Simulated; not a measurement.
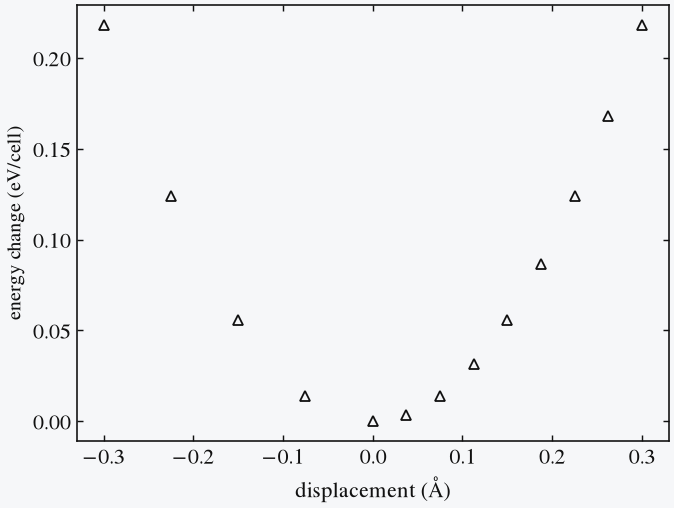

The figure shows the energy change against displacement.

How it was computed, with an electronic-structure code: all atoms of one element of a crystal moved along a line, all else fixed, by plane-wave density functional theory with PAW datasets, free energies less that of the undisturbed cell, pressure positive in compression; scalar-relativistic. Level: PBE, no spin polarisation.

> For which of these solids was it computed?
A. Li₂O, Fm-3m (No. 225), 8.2 Å³/atom, moved element O, direction [0.0, 0.0, 1.0]
B. CaO, Fm-3m (No. 225), 14.7 Å³/atom, moved element Ca, direction [1.0, 0.0, 0.0]
C. LiF, Fm-3m (No. 225), 8.2 Å³/atom, moved element Li, direction [0.0, -0.70711, -0.70711]

A, Li₂O: energy change from 0.0000 eV/cell to 0.2184 eV/cell. The others give: CaO, energy change from 0.0000 eV/cell to 0.5440 eV/cell; LiF, energy change from 0.0000 eV/cell to 0.0080 eV/cell.

For CaO, limits of the calculation: reference crystal is not relaxed.

For Li₂O, limits of the calculation: reference crystal is not relaxed.

For LiF, limits of the calculation: reference crystal is not relaxed.

Time and hardware: 27 of the runs behind this (PBE single point; inputs of 2 to 3 atoms) took 0.7 to 4.1 s of wall time each (median 2.4 s), on one thread of various Arm Neoverse processors. The hosts were shared, and the program was a development build.
